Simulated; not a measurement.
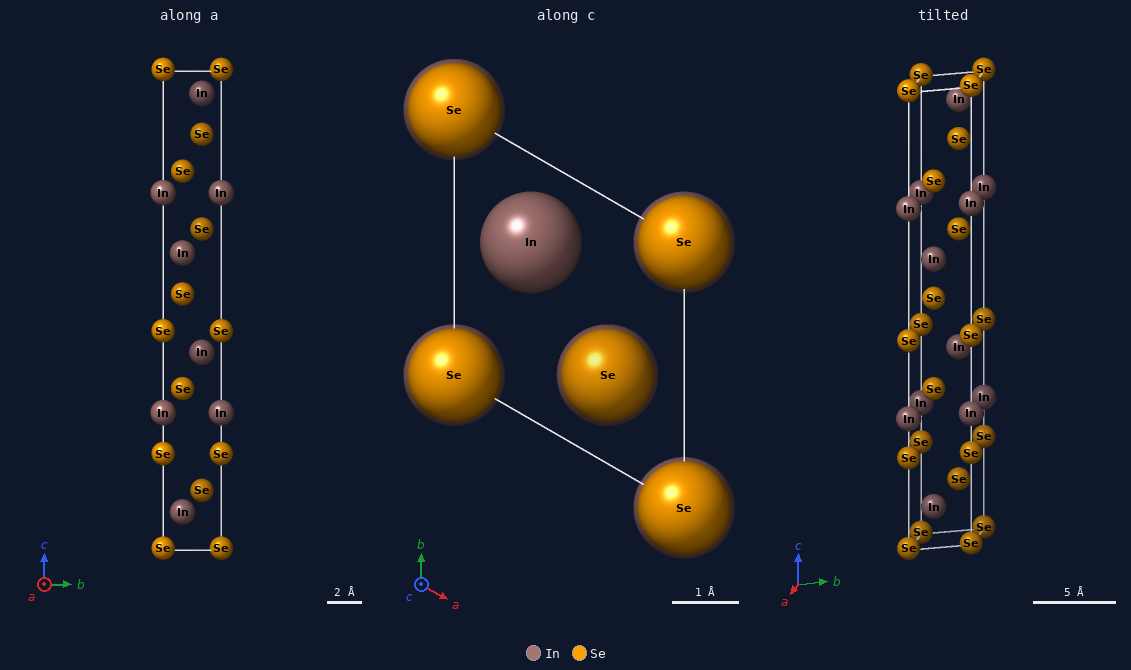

Spheres-only drawing of the structure, looking along the a axis, along the c axis and slightly off an axis. The wireframe shows the conventional unit cell.

### Which compound is drawn?

In2Se3. The cell holds 6 In, 9 Se, counting shared atoms by their share.

### Identify the Bravais lattice.

Rhombohedral (trigonal R) lattice; the crystal system is trigonal.

### What is the Hermann-Mauguin symbol of the space group?

R3m (No. 160), with In on 3a, In on 3a, Se on 3a, Se on 3a and Se on 3a.

The starting point was a structure as deposited in the Crystallography Open Database. Earlier steps of the study may have refined or changed the cell and positions. The program was used for an electronic-structure calculation on it.

The PBE+D3(BJ) single point behind this (5 atoms in its input) took 7.1 min of wall time on one thread of Intel Xeon Platinum 8375C (Ice Lake). The host was shared, so the time is rough. The program was a development build.
